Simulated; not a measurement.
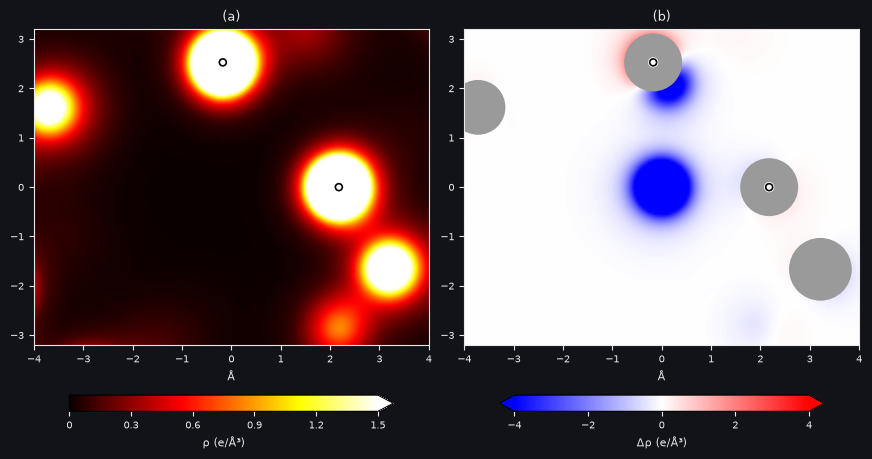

A point defect in SnO, in a 64-site supercell (relaxed): (a) valence pseudo-density and (b) its difference from the perfect crystal, on a plane through the defect site (centre) and two of its neighbours; periodic copies of the defect may show near the edges. Circles mark nuclei; grey discs cover the cores in (b).

Host space group Pmn2_1; k mesh 1×1×1 (Γ alone, too coarse to place levels well against the band edges), Gaussian smearing of 0.05 eV; spin-polarised. The host cell comes from a database of computed structures, not from a measurement. The defect started at one place with small seeded moments; other sites and spin states weren't tried.

All numbers below come from an electronic-structure code, DFT PBE, scalar-relativistic, plane waves, PAW.

### Which defect is it: interstitial Li, a tin vacancy or an oxygen vacancy?

A tin vacancy: the site holds no atom, and the density that its bonds or shells gave is missing. Counted by group (filled d shells left out), the cell holds 4 valence electrons fewer than the perfect one, and no moment.

Run times: 2.8 min (neutral defect) and 9.8 s (perfect supercell), on 8 threads of Arm Neoverse N1 (shared host).
